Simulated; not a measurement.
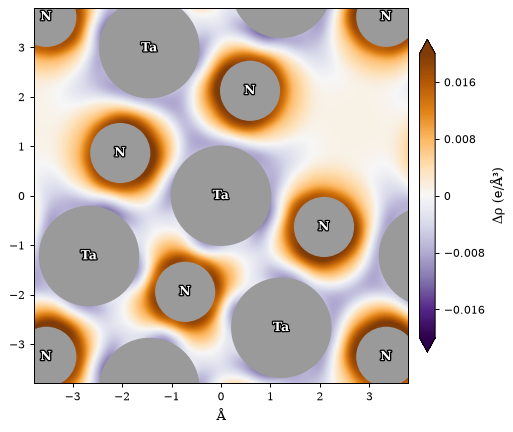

Ta4N5: difference of two self-consistent densities at the same geometry, ρ(r2SCAN) − ρ(PBE), on the (001) plane of the conventional cell. Grey discs cover the cores, where the PAW densities can't be compared. Cores are masked to 1.0 Å (Ta) and 0.6 Å (N).

Space group I4/m. Spin-orbit coupling, left out here, splits and shifts the levels of such heavy elements, by tenths of an eV up to several eV. The cell comes from a database of computed structures, not from a measurement.

Both runs: unnamed code, scalar-relativistic, plane waves and PAW, same cutoff, k-points and PAW files (made with PBE).

**What differs between the two levels of theory?**

Against PBE, and outside the masked cores, the largest gain lies at the edge of the masked core of N, and the largest loss lies at the edge of the masked core of Ta. Bader charges are Ta +2.10 and N −1.70 to −1.61 e with PBE and Ta +2.20 and N −1.77 to −1.69 e with r2SCAN. At this volume the pressure is 3 GPa with PBE and −1 GPa with r2SCAN.

Run times: 2.7 min (r2SCAN) and 2.1 min (base cell), on 2 threads of Arm Neoverse N1, with other jobs on the host.
